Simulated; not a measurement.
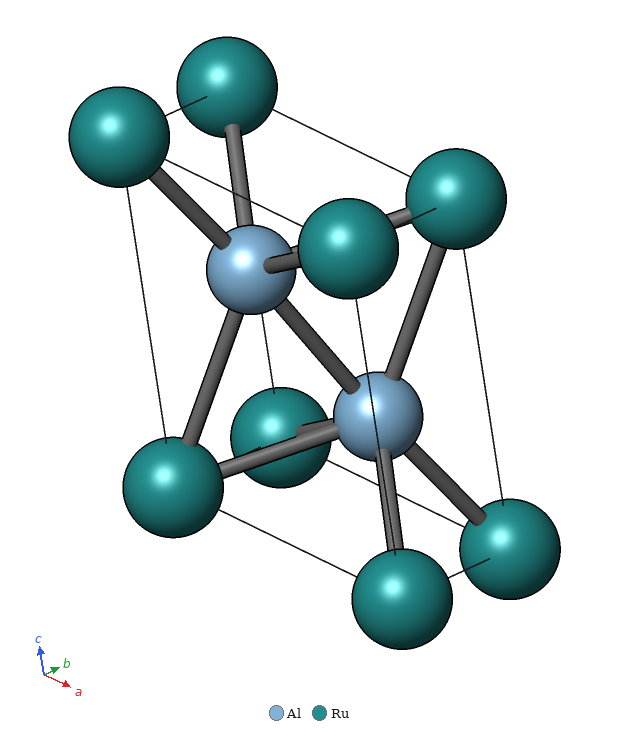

Crystal structure, ball-and-stick style, seen slightly off an axis. The outline marks the cell (the run's own, in a reduced setting).

```yaml
crystal:
  lattice:
    - [0.00000, -3.14971, 0.00000]
    - [3.14971, 0.00000, 0.00000]
    - [-1.57486, 1.57486, 4.23724]
  atoms:
    - { symbol: Al, position: [0.65936, 0.65936, 0.31872] }
    - { symbol: Al, position: [0.34064, 0.34064, 0.68128] }
    - { symbol: Ru, position: [0.00000, 0.00000, 0.00000] }
```

Theory: DFT r2SCAN, scalar-relativistic, plane waves, PAW. Numerical settings: 500 eV cutoff, k-points about 0.16 Å⁻¹ apart, Gaussian smearing of 0.1 eV, no spin polarisation.

Question: List the Bader charges.

Answer: Al +1.57 e; Ru -3.13 e.

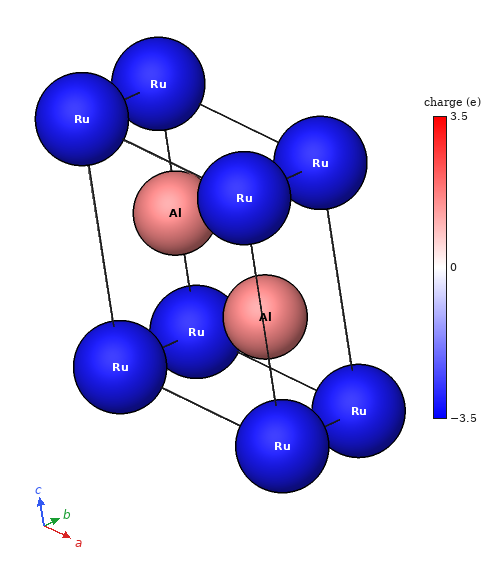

The atoms coloured by those charges.

Origin of the cell: a structure listed in the Materials Project. Earlier steps of the study may have refined or changed the cell and positions. It was run through an electronic-structure code as a DFT input.

Time and hardware: the r2SCAN single point behind this (3 atoms in its input) took 2.4 min of wall time on one thread of Arm Neoverse V2. Launch command: `dft run input.yaml --threads 1 --pin off --max-ram 2560MiB --backend cpu --events-out ev --progress --plain --runs-dir out`. The host was shared with other jobs. The program was a development build.
